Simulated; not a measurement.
## Run report: GdS, single-point calculation

The run: single-point calculation of GdS (Fm-3m, 2 atoms in the cell). Method and program: DFT, PBE, PAW with the program's default frozen-core files, scalar-relativistic, spin-polarised.

The structure derives from a Materials Project entry. It belongs to a series of runs on one base structure; here: collinear moments, PAW files. Figures and captions count atoms from 1; the log counts them from 0 in places.

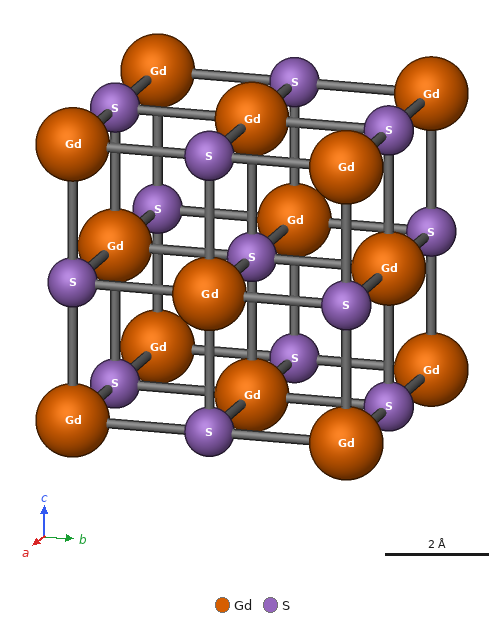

Fig. 1: The structure (ball-and-stick view of the cell 4 times as large as that of the calculation, set on its symmetry axes, seen at an oblique angle). Near neighbours in the crystal (not all of them lie inside the picture): Gd has 6 S at 2.80 Å; S has 6 Gd at 2.80 Å.

### Results in brief

| quantity | value |
| --- | --- |
| outcome | converged |
| space group (tolerance 0.01 Å) | Fm-3m (225) |
| electrons treated | 24 |
| free energy | −10238.4609 eV |
| Fermi energy | 13.676 eV |
| net moment of the cell | 6.75 μB |
| integrated absolute moment | 6.86 μB |
| pressure | 0.92 GPa |
| largest force (length of the vector) | under 0.001 eV/Å |
| hardware | 2 threads of Arm Neoverse V2, 24 GiB of memory available, shared host |
| wall time | 4.3 s (CPU time 8 s) |
| peak memory | 0.4 GiB |

### Input
```yaml
crystal:
  lattice:
    - [0.0, 2.7955983963, 2.7955983963]
    - [2.7955983963, 0.0, 2.7955983963]
    - [2.7955983963, 2.7955983963, 0.0]
  atoms:
    - { symbol: Gd, position: [0.0, 0.0, 0.0], spin: 7.0 }
    - { symbol: S, position: [0.5, 0.5, 0.5] }
magnetization:
  spin_polarized: true
kpoints:
  mp_grid: { grid: [10, 10, 10] }
scf:
  occupations: { method: fermi_dirac, width: 0.05 }
hamiltonian:
  xc: pbe
  pseudopotentials: { kind: paw }
output:
  forces: true
  stress: true
  eigenvalues: true
```

Run as:
```bash
dft run input.yaml --threads 2 --pin off --max-ram 3072MiB --backend cpu --events-out ev --progress --plain --runs-dir out
```

### The program's output
```
Engine: dft, aarch64-unknown-linux-gnu
Pseudopotentials: kind: paw
Pseudopotential: Gd, paw, valence charge 18, recommended cutoff 420 eV (normal), Gd.paw
Pseudopotential: S, paw, valence charge 6, recommended cutoff 420 eV (normal), S.paw
Functional definition: PBE
  parameter kappa = 0.804
  parameter beta = 0.06672455060314922
  exchange = pbe_x(kappa = kappa, mu = beta*pi^2/3)
  correlation = pbe_c(beta = beta)
Crystal: 2 atoms, lattice volume = 43.697 Å³
Basis set: ecut = 420 eV, 869 PW (Γ), exchange–correlation on 54×54×54 points (8 copies of the dense FFT grid, shifted against one another)
Bands: 20, of which v1, the nominal top of the filled ones, is band 12 counted from 1 (11 counted from 0)
Symmetry: 48 space group operations
Space group: Fm-3m (ITA 225), of the structure as read, at distance tolerance 3.5e-5 Å
Magnetic group: BNS 225.116 (UNI 1618), of the structure as read, at distance tolerance 3.5e-5 Å
k-points: 47 of 1000
Non-local potential: Gd, projectors of the file, l = 0: 3, l = 1: 2, l = 2: 2, l = 3: 3
Non-local potential: S, projectors of the file, l = 0: 2, l = 1: 2, l = 2: 2
PAW form: soft (Blöchl's): semilocal exchange-correlation on the pseudo side does not see the compensation charge
PAW one-centre angular grid: Gd, 590 points (default); XC on 64 Gauss nodes
PAW one-centre angular grid: S, 110 points (default); XC on 64 Gauss nodes
Initial density: superposition of atomic densities (chi_scale 0.1, normalization cell, long waves kept (reshape's long-wave potential 0.00 eV rms))
Starting moments: Σ|m| = 7 μB on 1 of 2 sites
Initial wavefunctions: pseudopotential atomic-orbital guess
Functional: x = pbe(κ = 0.804, μ = 0.2195149727645171), c = pbe(β = 0.06672455060314922)
iter 1 solved again at ethr=2.49e-3 eV; its pass at ethr=3.10e-3 eV (dr2=5.98e-1 eV) is discarded
SCF iter   1: F=—  HF=-10238.562542 eV  |F-HF|=—  |Δ(HF+E_count)|=         —  Δρ=2.39e-2 (↑2.39e-2 ↓1.56e-2)  dr2=5.99e-1  dr2_m=6.10e-2  M=6.724 μB ∫|m|=6.807 μB  β_m=0.30  ethr=2.49e-3  ⟨swp⟩=1.0  Hψ=12054  notcnv=0
Mixer restart at iter 1: flushing history
preconditioner: auto → Kerker (q_TF=auto, 2.469 Å⁻¹)  [metal: Δε(μ)=0.021 eV  Ē_g=11.990 eV  σ=0.050 eV  W_gap=0.10  n_scr=14 (ndim 8)  ℏωp=26.3 eV  f_vac=0.000  D(μ)=2.96/eV (n_scr^D=26)]
spin=Collinear: Kerker preconditioning applied to the charge; magnetization (m = ρ↑ − ρ↓) channel mixes plain (no charge-response kernel on spin).
SCF iter   2: F=—  HF=-10238.442080 eV  |F-HF|=—  |Δ(HF+E_count)|=   1.20e-1  Δρ=1.40e-2 (↑1.40e-2 ↓1.32e-2)  dr2=2.04e-1  dr2_m=3.23e-2  M=6.725 μB ∫|m|=6.806 μB  β_m=0.45  ethr=2.49e-3  ⟨swp⟩=2.6  Hψ=3143  notcnv=0
SCF iter   3: F=—  HF=-10238.417788 eV  |F-HF|=—  |Δ(HF+E_count)|=   2.43e-2  Δρ=7.72e-3 (↑6.00e-3 ↓7.72e-3)  dr2=3.26e-2  dr2_m=1.03e-2  M=6.723 μB ∫|m|=6.805 μB  β_m=0.59  ethr=8.48e-4  ⟨swp⟩=2.7  Hψ=3218  notcnv=0  defer=14
SCF iter   4: F=—  HF=-10238.442273 eV  |F-HF|=—  |Δ(HF+E_count)|=   2.45e-2  Δρ=4.30e-3 (↑1.30e-3 ↓4.30e-3)  dr2=1.05e-2  dr2_m=1.65e-3  M=6.729 μB ∫|m|=6.823 μB  β_m=0.80  ethr=1.36e-4  ⟨swp⟩=2.6  Hψ=3705  notcnv=0  defer=17
SCF iter   5: F=—  HF=-10238.460951 eV  |F-HF|=—  |Δ(HF+E_count)|=   1.87e-2  Δρ=1.34e-3 (↑7.39e-4 ↓1.34e-3)  dr2=1.85e-3  dr2_m=1.91e-4  M=6.751 μB ∫|m|=6.859 μB  β_m=0.90  ethr=4.38e-5  ⟨swp⟩=2.6  Hψ=3869  notcnv=0  defer=17
SCF iter   6: F=—  HF=-10238.460925 eV  |F-HF|=—  |Δ(HF+E_count)|=   2.62e-5  Δρ=2.68e-4 (↑2.68e-4 ↓2.11e-4)  dr2=9.99e-5  dr2_m=2.66e-6  M=6.752 μB ∫|m|=6.859 μB  β_m=0.95  ethr=7.72e-6  ⟨swp⟩=2.0  Hψ=3773  notcnv=0  defer=14
SCF iter   7: F=—  HF=-10238.460933 eV  |F-HF|=—  |Δ(HF+E_count)|=   7.78e-6  Δρ=1.05e-4 (↑2.98e-5 ↓1.05e-4)  dr2=6.66e-6  dr2_m=1.31e-6  M=6.751 μB ∫|m|=6.857 μB  β_m=0.97  ethr=4.16e-7  ⟨swp⟩=2.0  Hψ=3048  notcnv=0  defer=13
SCF iter   8: F=—  HF=-10238.460942 eV  |F-HF|=—  |Δ(HF+E_count)|=   8.95e-6  Δρ=1.92e-5 (↑9.70e-6 ↓1.92e-5)  dr2=3.51e-7  dr2_m=2.17e-8  M=6.751 μB ∫|m|=6.858 μB  β_m=0.99  ethr=2.77e-8  ⟨swp⟩=2.0  Hψ=3084  notcnv=0  defer=13
SCF iter   9: F=—  HF=-10238.460942 eV  |F-HF|=—  |Δ(HF+E_count)|=   1.96e-7  Δρ=3.71e-6 (↑2.53e-6 ↓3.71e-6)  dr2=1.34e-8  dr2_m=8.42e-10  M=6.751 μB ∫|m|=6.858 μB  β_m=0.99  ethr=1.46e-9  ⟨swp⟩=2.0  Hψ=3022  notcnv=0  defer=13
SCF iter  10: F=-10238.460942 eV  HF=-10238.460942 eV  |F-HF|=2.51e-8  |Δ(HF+E_count)|=   2.01e-8  Δρ=5.50e-6 (↑1.21e-6 ↓5.50e-6)  dr2=1.75e-8  dr2_m=2.01e-9  M=6.751 μB ∫|m|=6.858 μB  ethr=5.60e-11  ⟨swp⟩=3.2  Hψ=6909  notcnv=0
SCF 1 converged in 10 iterations: F = -10238.460942 eV  dr2 = 1.75e-8
  greatest PAW one-centre occupation: 0.999 electrons in one spin orbital (limit 2), on the Gd atom at site 0 (counted from 0), in its partial waves of l = 0
```

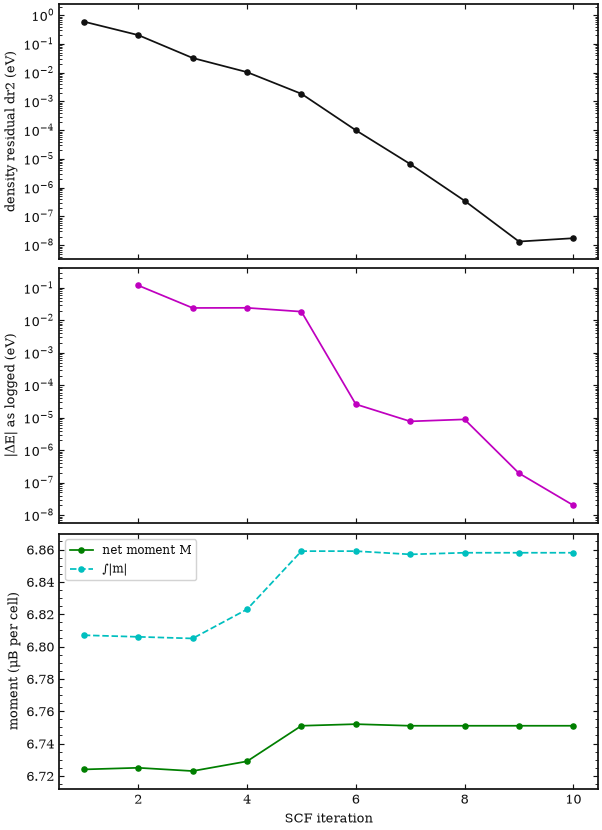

Fig. 2: Convergence of the self-consistent field: density residual dr2, size of the energy change and magnetic moment against the SCF iteration. The residual falls almost steadily, with no more than small rises. The net moment stays at 6.8 μB per cell.

```
the search or the solves at the SCF's close seem to have found levels that the self-consistency loop had missed (the run counts 1). By its estimate they hold under 1e-12 electrons; where the run keeps them, the occupations were computed again with them
SCF converged after 10 iterations
Magnetization: 6.7515 μB (15.3757 up, 8.6243 down)
Absolute magnetization: 6.8581 μB (∫|ρ↑−ρ↓|, with the PAW one-centre terms)
Spin contamination: 0.0992 ħ² per cell (⟨S²⟩ above its minimum at these occupations)
Per-site moments (μB) at R_I (Å): [(6.7455565649914115, 1.1531843384737501), (-0.03418918669706652, 1.1531843384737501)]
Free energy (F): -10238.460942 eV
Harris-Foulkes:  -10238.460942 eV  (|F-HF|=2.51e-8)
Internal energy: -10238.447205 eV  (E = F + TS)
E sigma→0 (E₀):  -10238.454073 eV
Entropy (-TS):   -0.013738 eV (-6.869 meV/atom)
Fermi energy:    13.676424 eV
--- Per-component energies (eV) ---
  E_band       = 20.658138
  E_kinetic    = 510.719246
  E_local      = -2160.808881  (includes V_loc(G=0)·N_el)
  E_nonlocal   = 323.425953
  E_hartree    = 900.954292
  E_xc         = -331.329310
  E_vxc        = -341.832043  (∫ρ·V_xc dr)
  E_paw        = -7052.880003  (= ΣΔE_a)
  E_vpaw       = -112.762406  (= ΣTr[D̂ρ^β])
  E_aug_tail   = 0.000002  (compensation charges beyond the density's cutoff)
  E_ewald      = -2428.528503
  E_smearing   = -0.013738  (= −TS)
  E_closure    = 0.000000  (closes the sum)
  Σ components = -10238.460942   (vs F -10238.460942, Δ=0.00e0)
--- Forces (eV/Å), atoms counted from 1 ---
  atom   1  Gd    -0.00000000     0.00000000     0.00000000
  atom   2  S      0.00000000    -0.00000000     0.00000000
  max |Σ_I F_I| component: 7.89e-30 eV/Å
--- Stress (GPa, compression-positive) ---
        0.922892      -0.000000      -0.000000
        0.000000       0.922892       0.000000
        0.000000      -0.000000       0.922892
  P = ⅓ Tr σ = 0.9229 GPa (9.229 kbar)
--- Band table (eV; the first three rows and the last of 94) ---
  k-point 0 ↑: bands = ["-31.6313", "-9.0424", "-9.0424", "-9.0424", "-1.0852", "8.7492", "8.7492", "8.7492", "9.1592", "9.2262", "9.2262", "9.2262", "11.0281", "11.0281", "11.0281", "13.6373", "13.6373", "13.6373", "14.4949", "14.4949"]
  k-point 1 ↑: bands = ["-31.6292", "-9.0907", "-9.0458", "-9.0458", "-0.9726", "8.6700", "8.7443", "8.7443", "9.1632", "9.2170", "9.2170", "9.2266", "10.5290", "10.7043", "10.7043", "13.7889", "13.8518", "13.8518", "14.9983", "14.9983"]
  k-point 2 ↑: bands = ["-31.6237", "-9.2129", "-9.0546", "-9.0546", "-0.6728", "8.3452", "8.7276", "8.7276", "9.1735", "9.1946", "9.1946", "9.2274", "9.7672", "10.1018", "10.1018", "14.0615", "14.4058", "14.4058", "16.1971", "16.1971"]
  k-point 46 ↓: bands = ["-28.6188", "-7.2409", "-7.1561", "-7.1204", "-0.2413", "8.6311", "9.0192", "9.2258", "13.4936", "14.0043", "14.1955", "14.2114", "14.2258", "14.2567", "14.3539", "15.0085", "16.3365", "17.2780", "18.2038", "18.8492"]
```

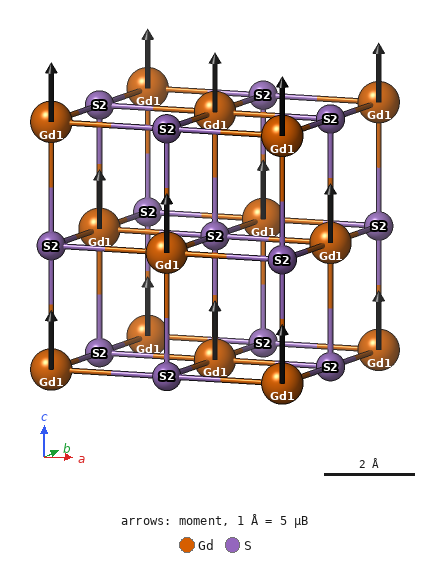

Fig. 3: Magnetic moments of the sites as black arrows (ball-and-stick view of the cell 4 times as large as that of the calculation, set on its symmetry axes, seen slightly off an axis; atoms are numbered from 1 in the order of the input); small moments hardly show. The run is collinear, so the axis drawn is arbitrary. Site moments: Gd1 (6.75 μB). They are counted near the atoms and needn't add up to the moment of the cell.
